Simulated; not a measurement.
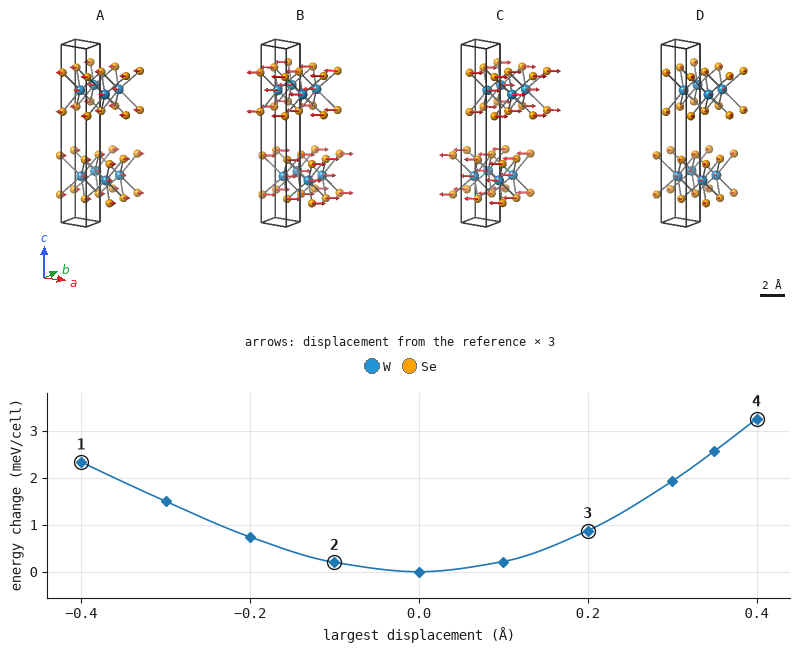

A scan of solid WSe₂ (P6_3/mmc): a normal mode at the zone centre (one arbitrary combination within a set of 2 degenerate modes) is frozen in with the cell fixed, the amplitude being the largest displacement of an atom. The frames are shuffled; the numbered points of the plot belong to them. The picture is a ball-and-stick view of the cell of the calculation, repeated 2 × 2 × 1 with one cell outlined, seen slightly off an axis. Red arrows: displacements from the reference.

All numbers below come from DFT PBE, scalar-relativistic, plane waves, PAW. Set-up: plane-wave cutoff 420 eV; k-point mesh 12 × 12 × 2; occupations gaussian; smearing width 0.05 eV; no spin polarisation. Energies (free energies at the smearing named) are counted from the relaxed crystal.

Match the frames to the points.

Answer. Point 1 is frame C (the amplitude −0.40 Å, 2.34 meV/cell); 2 is frame D (the amplitude −0.10 Å, 0.20 meV/cell); 3 is frame A (the amplitude 0.20 Å, 0.88 meV/cell); 4 is frame B (the amplitude 0.40 Å, 3.25 meV/cell). The harmonic wavenumber of the mode is 4 cm⁻¹, a very soft mode. Of the computed points the lowest is at the amplitude 0.00 Å, 0.00 meV/cell. At the ends of the scan the energy is 2.34 meV/cell (−0.40 Å) and 3.25 meV/cell (0.40 Å). The well is lopsided: at ±0.40 Å the energy is 1.4 times higher on the positive side.

Limits of the set-up: without a dispersion correction the spacing of layers or molecules that only dispersion holds together is unreliable.

Wall-clock times, where recorded: PBE single point (10 runs, 6 atoms), 4 to 16 s each; PBE phonon run, 64 s. They ran on 2 threads of Intel Xeon 6975P-C (Granite Rapids). Launch command: `dft run input.yaml --threads 2 --pin off --max-ram 5120MiB --backend cpu --events-out ev --progress --plain --runs-dir out`. The times give a sense of scale, and aren't a controlled comparison. The hosts were shared with other jobs. The program was a development build.
